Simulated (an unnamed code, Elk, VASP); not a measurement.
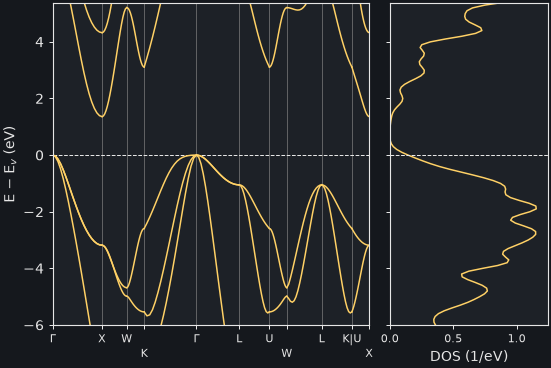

Band structure and density of states. Energies are counted from the top of the valence band. The DOS curve is built from the levels of the k mesh with Gaussians 0.55 eV wide, which also blur the band edges; ripples of that width can come from the mesh.

Q: Which of these calculations gave it?
A. ZnS, space group P6_3mc (No. 186), 12 atoms in the cell (a = 3.812 Å, c = 18.690 Å (hexagonal axes)); PBE
B. zincblende SiC, space group F-43m (No. 216), 2 atoms in the primitive cell (cubic a = 4.358 Å); PBE
C. bcc W, space group Im-3m (No. 229), 1 atom in the primitive cell (cubic a = 3.165 Å); PBEsol+SOC

A: B. A semiconductor. The gap along this path is 1.36 eV and indirect, from the valence-band top at Γ to the conduction-band bottom at X; the smallest direct gap is 4.54 eV, at X. Three bands meet at the valence-band top at Γ: it is triply degenerate (spin aside). The direct gaps are 4.54 eV at X, 5.70 eV at K and 5.70 eV at U. A face-centred cubic lattice: the path Γ–X–W–K–Γ–L–U–W–L–K|U–X runs through the special points of its Brillouin zone.

Computed with VASP: PBE, VASP PAW PBE potentials, release 64 (Si, C), no spin polarisation, no spin-orbit coupling, 10×10×10 k mesh, 900 eV cutoff, Fermi-Dirac smearing of 0.05 eV.

LDA, GGA and most meta-GGA functionals understate gaps.

How long it took:

- VASP: 52 s of wall time on 1 core of an Intel Xeon Platinum 8259CL (Skylake/Cascade Lake), started by `mpirun -np 1 vasp_std > vasp.out`.

The time is that of one run on a shared host, so it is rough. VASP's time is the sum of 2 launches, one after the other.
